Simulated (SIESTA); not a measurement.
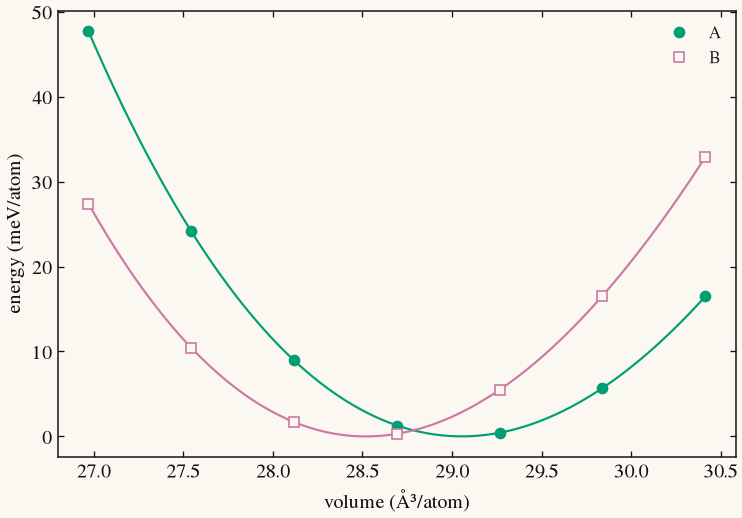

The figure compares two calculations of the energy against volume, each curve from its own zero. The first is for MoSe₂, space group P-3m1 (No. 164).

The cell holds 12 atoms.

How it was computed, with SIESTA 5.4.2: DFT in numerical atomic orbitals with pseudopotentials, no spin polarisation; energies at scaled volumes of the given cell, shape and fractions fixed, counted from the fit's minimum, third-order Birch-Murnaghan fit. Level: PBEsol.

- k mesh: 7×7×1
- occupations: Fermi–Dirac
- smearing width: 0.05 eV
- potentials: PseudoDojo 0.4 standard, converted to PSML, two zetas on semicore shells
- program settings: basis DZP, mesh cutoff 800 Ry

In the second, the level changes from PBEsol to LDA.

> Which of A and B is the second calculation, and what did the change do?

B. The equilibrium volume falls from 29.05 to 28.52 Å³/atom (−1.8 %) and the bulk modulus rises from 89.9 to 94.3 GPa (+4.9 %).

For both, limits of the calculation: mulliken charges of long orbitals; the atomic fractions, and in a volume scan the shape, are frozen while scaling, which makes layered, chain and framework solids too stiff.

V0 and the bulk modulus come from third-order Birch–Murnaghan fits.

Wall time of the runs with 12 atoms in the input: LDA single point (7 runs), 3.5 to 4.1 min each; PBEsol single point (7 runs), 7.2 to 8.6 min each; LDA equation of state, 26 min; PBEsol equation of state, 55 min. They ran on one thread of Arm Neoverse N1 or Arm Neoverse V1. Each time covers all that its run computed. The hosts were shared with other jobs.
